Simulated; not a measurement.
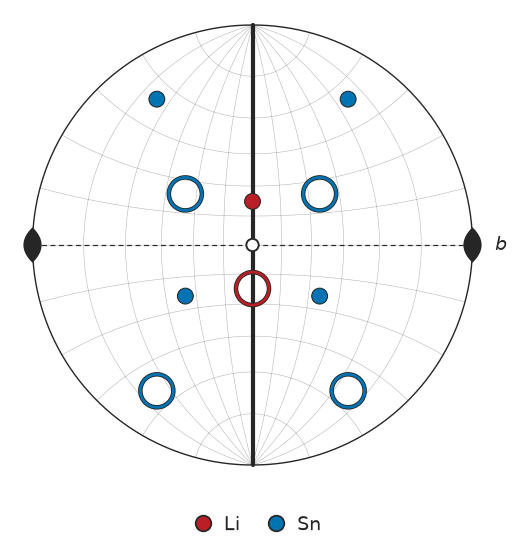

Crystal: LiSn, coordinates from a relaxation at fixed volume with DFT PBE, scalar-relativistic, plane waves, PAW. Directions from one lithium atom at (1/2, 1/2, 0) to its bonded neighbours, in stereographic projection down c (filled: above the plane of the page or in it, open: below). Symmetry computed with spglib at a tolerance of 0.002 Å; standard conventional cell.

Neighbours are counted up to 3.12 Å for Li, 3.26 Å for Sn. The symmetry elements of the site are drawn in: heavy lines are mirror planes (a heavy rim: a mirror in the plane of the page); lens, triangle, square and hexagon are 2-, 3-, 4- and 6-fold axes, a lens in an open square is −4, a triangle in an open hexagon −6; thin dashed diameters join the ends of axes that lie in the page; a small open circle marks inversion.

```cif
data_structure
_symmetry_space_group_name_H-M 'P 1'
_symmetry_Int_Tables_number 1
_cell_length_a 5.1046
_cell_length_b 3.2241
_cell_length_c 7.6578
_cell_angle_alpha 90.000
_cell_angle_beta 105.660
_cell_angle_gamma 90.000
_cell_volume 121.35
loop_
_atom_site_label
_atom_site_type_symbol
_atom_site_fract_x
_atom_site_fract_y
_atom_site_fract_z
_atom_site_occupancy
Li1 Li 0.26110 0.50000 0.32900 1
Li2 Li 0.73890 0.50000 0.67100 1
Li3 Li 0.50000 0.50000 0.00000 1
Sn1 Sn 0.25045 0.00000 0.66094 1
Sn2 Sn 0.74955 0.00000 0.33906 1
Sn3 Sn 0.00000 0.00000 0.00000 1
```

How many neighbours are there, and at what angles?

10: 4 Sn at 3.02 Å, 4 Sn at 3.03 Å, 2 Li at 3.08 Å. Angles between bonds: 58° (4×), 59° (4×), 64° (6×), 65° (2×), 83° (4×), 97° (4×), 115° (2×), 116° (6×), 121° (4×), 122° (4×), 180° (5×).

What is the site's symmetry in the crystal?

Point group 2/m (C2h), order 4: one twofold axis, one mirror plane, an inversion centre. In No. 10, P2/m this is Wyckoff position 1e.

Timing: the PBE fixed-volume relaxation behind this (6 atoms in its input) needed 3.2 min of wall time on one thread of Arm Neoverse V1. Command: `dft run input.yaml --threads 1 --pin off --max-ram 2560MiB --backend cpu --events-out ev --progress --plain --runs-dir out`. The host was shared with other jobs. The program was a development build.
